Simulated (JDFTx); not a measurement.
**CdTe: 7 runs along one coordinate**

System: CdTe (F-43m, 2 atoms in the cell).
Method: Kohn-Sham DFT of a periodic cell, PBEsol, PseudoDojo-SR-PBEsol-0.4.1-standard, no spin polarisation (JDFTx 1.7.0 (patched build)).

The 7 runs differ only in the geometry, by an even scaling of the cell at fixed fractional positions. The structure derives from an entry of the Crystallography Open Database.

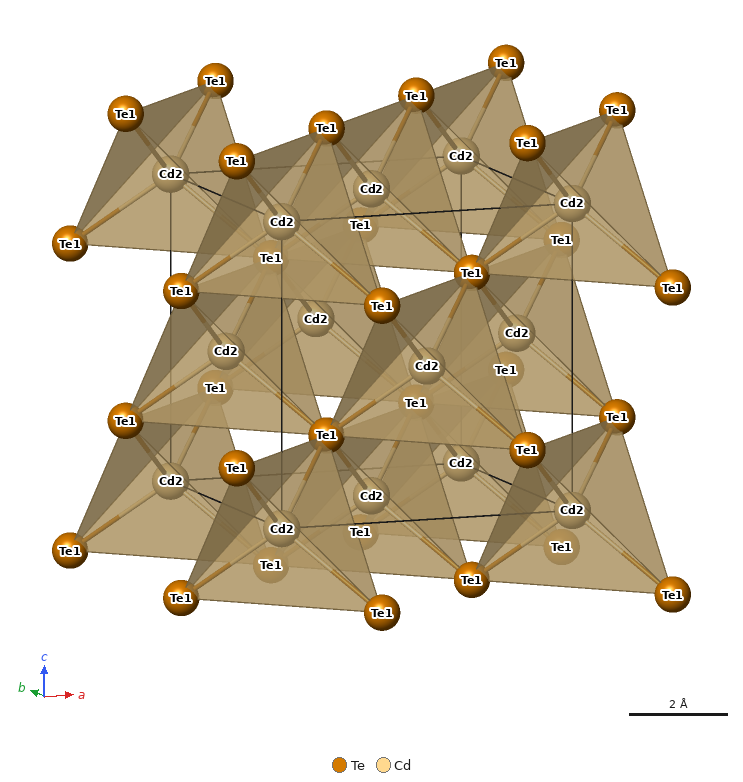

Figure 1. The structure of run 4 (polyhedral view of the cell 4 times as large as that of the calculation, set on its symmetry axes, seen slightly off an axis; polyhedra are completed across the faces of the cell; atoms are numbered from 1 in the order of the input). An atom can appear more than once, as a periodic image.

## Input of run 4
```
lattice \
    0.0000000000     6.0565722294     6.0565722294 \
    6.0565722294     0.0000000000     6.0565722294 \
    6.0565722294     6.0565722294     0.0000000000
coords-type Lattice
ion Te     0.7500000000     0.7500000000     0.7500000000 1
ion Cd     0.0000000000     0.0000000000     0.0000000000 1

ion-species pseudo/Te.upf
ion-species pseudo/Cd.upf
elec-cutoff 51 408
elec-ex-corr gga-PBEsol
kpoint-folding 7 7 7
elec-smearing Fermi 0.0018374661
elec-n-bands 25
electronic-SCF nIterations 100 energyDiffThreshold 1e-09
electronic-minimize nIterations 30 energyDiffThreshold 1e-7
forces-output-coords Cartesian

dump-name run.$VAR
dump End Ecomponents EigStats BandEigs Kpoints Forces Stress
```

Command:
```bash
jdftx -c 1 -i CdTe.in -o CdTe.out
```

Lattice vectors (Å) and fractional positions of run 4:
```
   0.000000    3.205000    3.205000
   3.205000    0.000000    3.205000
   3.205000    3.205000    0.000000
Te  0.750000  0.750000  0.750000
Cd  0.000000  0.000000  0.000000
```

Run 6 differs from it as follows:
```diff
-    0.0000000000     6.0565722294     6.0565722294 \
-    6.0565722294     0.0000000000     6.0565722294 \
-    6.0565722294     6.0565722294     0.0000000000
+    0.0000000000     6.1362731091     6.1362731091 \
+    6.1362731091     0.0000000000     6.1362731091 \
+    6.1362731091     6.1362731091     0.0000000000
```

## Results, with one run withheld

| run | volume per atom (Å³) | free energy per atom, from the lowest run given (meV) | pressure (GPa) | gap on the mesh (eV) |
| --- | --- | --- | --- | --- |
| 1 | 30.947 | 47.66 | 5.26 | 0.94 |
| 2 | 31.605 | 28.60 | 3.94 | 0.88 |
| 3 | 32.263 | 14.66 | 2.77 | 0.82 |
| 4 | 32.922 | 5.29 | 1.72 | 0.76 |
| 5 | 33.580 | 0.01 | 0.78 | 0.70 |
| 6 | 34.239 | ? | ? | ? |
| 7 | 34.897 | 0.00 | −0.81 | 0.59 |

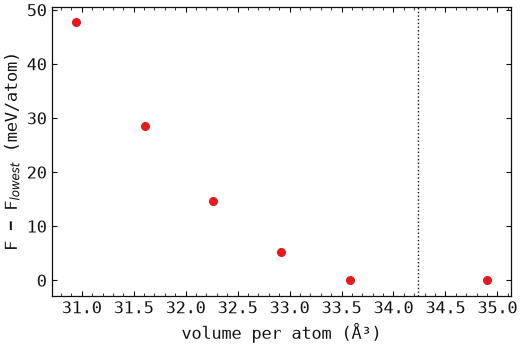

Figure 2. Free energy per atom of the runs given; the dotted line marks run 6.

What should run 6 give?

A cubic polynomial in V^(−2/3) (the Birch–Murnaghan form), fitted to the 6 runs given, misses them by under 0.01 meV per atom. With x = V^(−2/3) − 0.09787 Å⁻², it reads F = 8.4891 + 6767.2 x + 1.1473e+06 x² + 5.0786e+06 x³ (meV per atom). At run 6 it gives −1.62 meV per atom, and the run itself gives −1.63. The slope of the fit gives a pressure −dF/dV of −0.01 GPa there, and the run prints −0.06 GPa. The fit has its minimum at 34.227 Å³ per atom, where V d²F/dV² gives 41.2 GPa: the bulk modulus at this level, since symmetry fixes the shape and the positions. The gap on the mesh goes, without turning, from 0.94 eV in run 1 to 0.59 eV in run 7; run 6 has 0.64 eV. These are gaps of this functional on this mesh, which can miss the band edges; they aren't the measured gap.

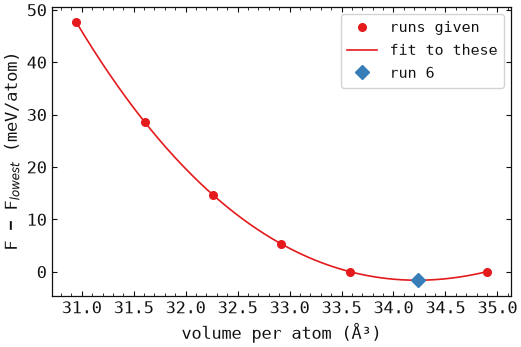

Figure 3. The fit and the withheld run.

## Some lines of the output (run 6)
```
[...]
unit cell volume = 462.109
     Etot =     -261.3322845627410516
        F =     -261.3322850767102636
	HOMO-LUMO gap: +0.023551
	Optical gap  : +0.023551 at state 0 ( [ +0.000000 +0.000000 +0.000000 ] spin 0 )
```

Run times: 7 timed runs behind this (PBEsol equation of state; inputs of 2 atoms) took 3 to 3.5 min of wall time each (median 3.2 min), on one thread of AMD EPYC 7R43 (Zen 3). The hosts were shared, so the times are rough.
